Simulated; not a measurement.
A series of calculations on AlGaN$_{2}$

## 1. Relaxation

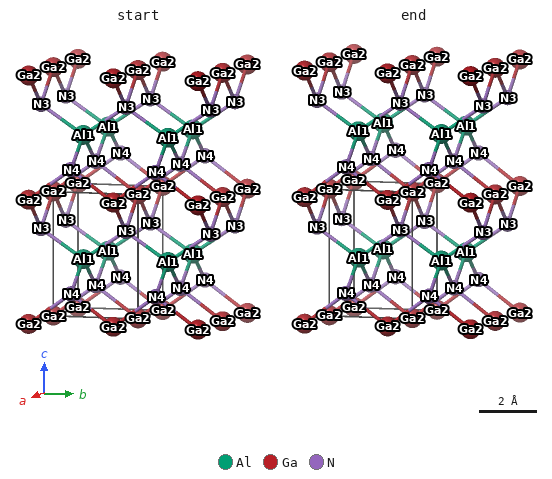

The structure of solid AlGaN2 (set up in Pmm2) before (left) and after (right) a relaxation, at one scale.

Style: ball-and-stick. Shown: the cell of the calculation, repeated 2 × 2 × 2 with one cell outlined, slightly off an axis.

Case: uniaxial strain along a of -6.0 %; b, c and atoms relaxed.

Computed with DFT LDA, scalar-relativistic, plane waves, PAW.

Input file:
```yaml
crystal:
  lattice:
    - [2.9283692789, 0.0, 0.0]
    - [0.0, 3.1620157639, 0.0]
    - [0.0, 0.0, 4.4500951538]
  atoms:
    - { symbol: Al, position: [0.5, 0.5, 0.5025341084] }
    - { symbol: Ga, position: [0.0, 0.0, 0.0031166041] }
    - { symbol: "N", position: [0.5, 0.0, 0.7377996916] }
    - { symbol: "N", position: [0.0, 0.5, 0.2565495958] }
basis:
  ecutwfc: 420
kpoints:
  mp_grid: { grid: [8, 8, 6] }
hamiltonian:
  xc: lda
scf:
  occupations: { method: gaussian, width: 0.02 }
output:
  forces: true
  stress: true
  eigenvalues: true
relax:
  adjacent_minimum: "off"
  f_tol: 0.008
  max_steps: 40
  cell: { stress_tol: 0.015, fix: [a, angles] }
```

Launched with:
```bash
dft run input.yaml --threads 1 --pin off --max-ram 2560MiB --backend cpu --events-out ev --progress --plain --runs-dir out
```

Q: Describe what moved and what it gained.

A: The largest moves relative to the cell, 0.008 Å, are those of Ga2 and N4. N4 goes along −c. By element the largest moves are N 0.008 Å, Ga 0.008 Å, Al 0.006 Å. The volume changes by −0.2 %, with a unchanged at 2.928 Å, b 3.162 → 3.098 Å (−2.0 %), c 4.450 → 4.534 Å (+1.9 %). Some distances before and after: Ga2–N3 1.881 → 1.903 Å, Ga2–N4 1.942 → 1.920 Å, Al1–N3 1.896 → 1.874 Å, Al1–N4 1.828 → 1.849 Å. The space group stays Pmm2 (No. 25). Over 6 accepted moves (10 points after the start) the energy falls by 8.5 meV per atom. Largest force component: 0.5 eV/Å at the start, under 0.0001 eV/Å at the end. The pressure goes from 7.61 to 7.18 GPa. The line search rejected the trial step at point 4 of the run, counted from 0. At 3 points the geometry stayed and the basis and grid were re-selected for the new cell (energy shift of 0.1 meV per atom at most each time). The run took 51 s on 1 thread of Intel(R) Xeon(R) 6975P-C (Granite Rapids) (shared host), peak memory 0.41 GiB.

## 2. Relaxation

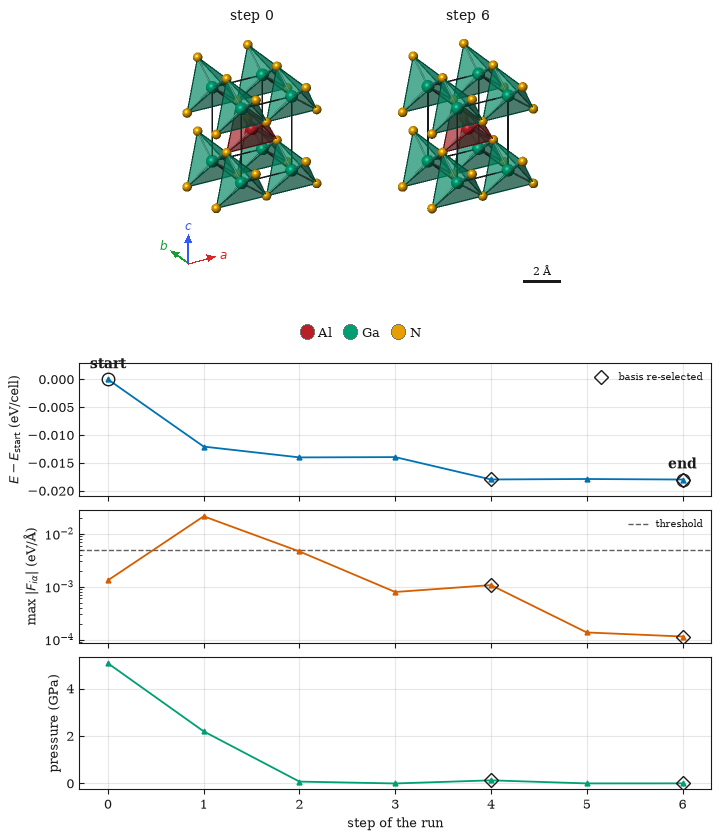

First and last geometry of a relaxation of solid AlGaN2 (set up in P-4m2), with the history of the run. The picture is a polyhedral view of the cell of the calculation, seen from a free direction.

Level of theory: DFT PBE, scalar-relativistic, plane waves, PAW. (plane-wave cutoff 420 eV; k-point mesh 8 × 8 × 6; occupations gaussian; smearing width 0.02 eV; no spin polarisation; cell and atoms relaxed; force threshold 0.005 eV/Å; at most 80 steps)

> What do the curves and the structures tell?

It converged. The energy falls by 18.0 meV per cell of the calculation in 4 accepted moves (6 points after the start). Largest force component: 0.0013 eV/Å at the start, 0.00011 eV/Å at the end. The pressure goes from 5.07 to 0.00 GPa. The SCF was repeated twice at an unchanged geometry on a basis and grid sized afresh for the cell, which shifted the energy by 4.0 meV per cell of the calculation at most. The atoms keep their places relative to the cell (all moves are under 0.005 Å). Cell: a = b 3.141 → 3.168 Å (+0.9 %), c 4.424 → 4.463 Å (+0.9 %). Volume +2.7 %. Near-neighbour distances that change, for instance: Ga–N 1.951 → 1.968 Å, Al–N 1.891 → 1.908 Å. The space group stays P-4m2 (No. 115).

## 3. Series

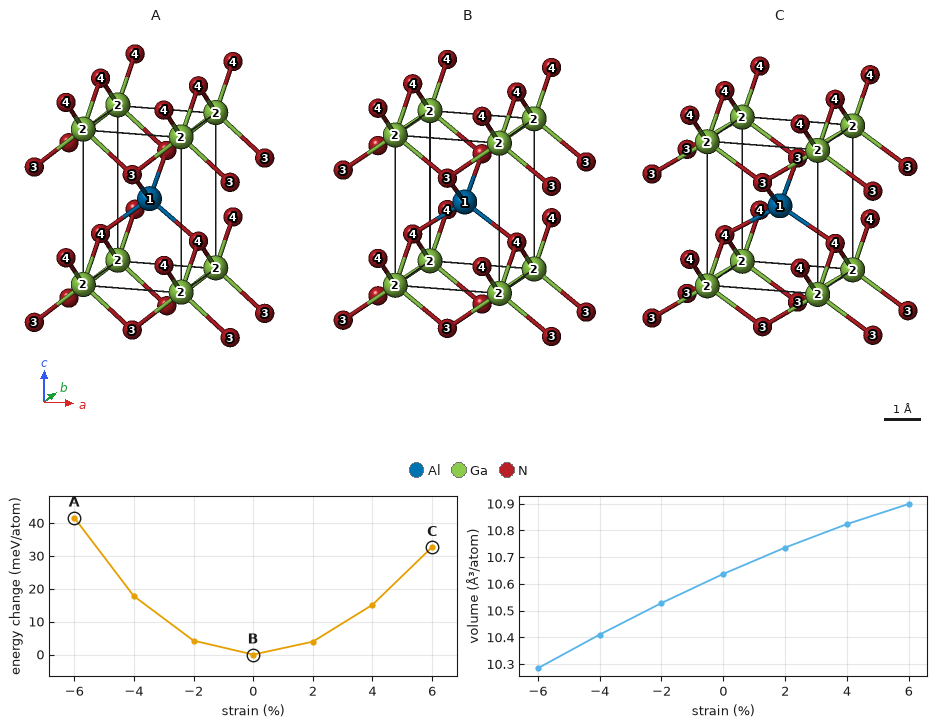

Members of a series of calculations on crystalline AlGaN$_{2}$ (set up in P-4m2), marked on the first curve. Style: ball-and-stick. Shown: the cell of the calculation, slightly off an axis.

Computed with an electronic-structure code, DFT LDA, scalar-relativistic, plane waves, PAW. Settings: plane-wave cutoff 420 eV; k-point mesh 8 × 8 × 6; occupations gaussian; smearing width 0.02 eV; no spin polarisation.

Describe the series.

Uniaxial strain along a; b, c and atoms relaxed. A (strain −6.0 %): energy change 41.6 meV/atom, volume 10.28 Å³ per atom. B (strain 0.0 %): energy change 0.0 meV/atom, volume 10.64 Å³ per atom. C (strain 6.0 %): energy change 32.7 meV/atom, volume 10.90 Å³ per atom. The rest compares A with C. The drawn cell changes as follows: a 2.928 → 3.302 Å (+12.8 %), b 3.098 → 3.139 Å (+1.3 %), c 4.534 → 4.206 Å (−7.2 %); the volume changes by +6.0 %. Some distances before and after: Al–N 1.849 → 1.917 Å, Ga–N 1.903 → 1.965 Å, Ga–N 1.920 → 1.935 Å.
